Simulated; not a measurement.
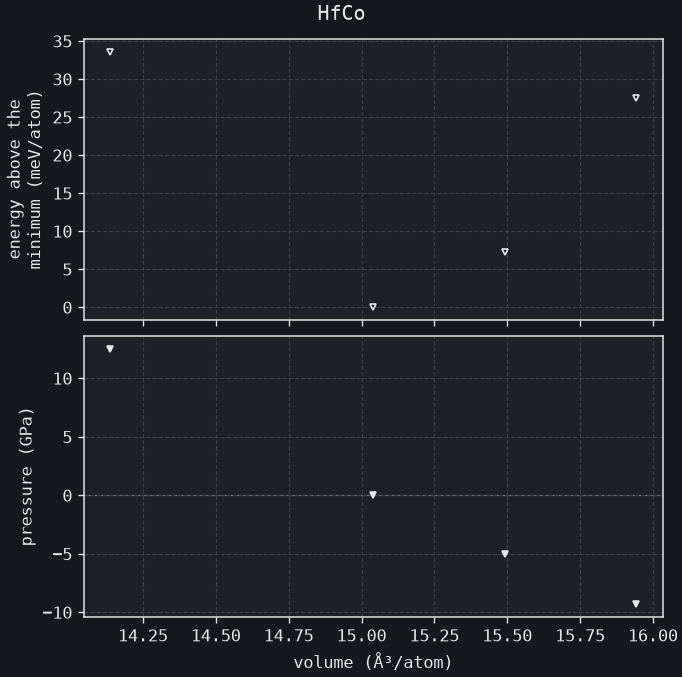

Plotted: energy above the minimum and pressure against volume for HfCo, space group Pm-3m (No. 221).

Structure:
```
CELL_PARAMETERS angstrom
3.11002 0.00000 0.00000
0.00000 3.11002 0.00000
0.00000 0.00000 3.11002
ATOMIC_POSITIONS crystal
Hf 0.50000 0.50000 0.50000
Co 0.00000 0.00000 0.00000
```

Computed with an electronic-structure code: third-order Birch-Murnaghan fit to density functional energies at scaled volumes of the given relaxed cell, shape and atoms relaxed at each volume (as far as symmetry leaves them free); energies count from the fitted minimum; plane waves with PAW datasets, Γ-centred k mesh. Level: PBEsol, no spin polarisation.

- wave cutoff: 420 eV
- k mesh: 14×14×14
- occupations: Gaussian
- smearing width: 0.1 eV

The point at volume 14.589 Å³/atom is left out of the plot. What does the calculation give there?

| volume (Å³/atom) | energy above the minimum (meV/atom) | pressure (GPa) |
| --- | --- | --- |
| 14.589 | 8.0 | 5.80 |

Note: no spin polarisation, a magnetic state may lie lower.

Time and hardware: 5 of the runs behind this (inputs of 2 atoms) took 9 to 15 s of wall time each (median 12 s), on 1 to 2 threads of Arm Neoverse N1 or Intel Xeon Platinum 8488C (Sapphire Rapids). The hosts were shared, so the times are rough. The program was a development build.
